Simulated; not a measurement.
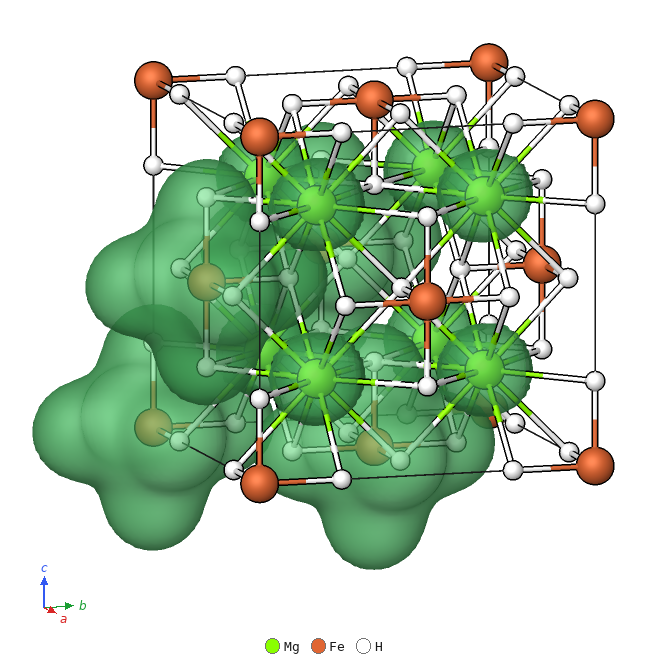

*Mg2FeH6. Isosurface of the valence pseudo-density at 0.2 e/Å³ (green), seen slightly off an axis. Sticks mark near contacts.*

Space group Fm-3m; changed on purpose from its base cell (volume × 0.97, shape and atoms relaxed); computed pressure about 3 GPa in this cell; computed without spin polarisation.

The calculation used an electronic-structure code, DFT r2SCAN, scalar-relativistic, plane waves, PAW.

Core electrons are frozen (PAW), and the valence fields are smoothed inside the atomic spheres.

How is the density connected at this value?

Answer. At this value the density breaks into separate islands; it holds about 90 % of the electrons treated as valence (semicore included). It bridges the sampled Fe–H (1.54 Å) contacts, where the density stays above the isovalue. It is pinched off along the sampled Mg–H (2.23 Å) contacts. On the grid the lowest density along these lines, outside the cores, is 0.76 e/Å³ (Fe–H, 1.54 Å) and 0.13 e/Å³ (Mg–H, 2.23 Å).

Time and hardware: a run of the r2SCAN relaxation behind this (9 atoms in its input) needed 47 s of wall time on 2 threads of Intel Xeon at 2.5 GHz (Skylake/Cascade Lake), with a peak memory of 0.65 GiB. The host was shared, so the time is rough. The program was a development build.
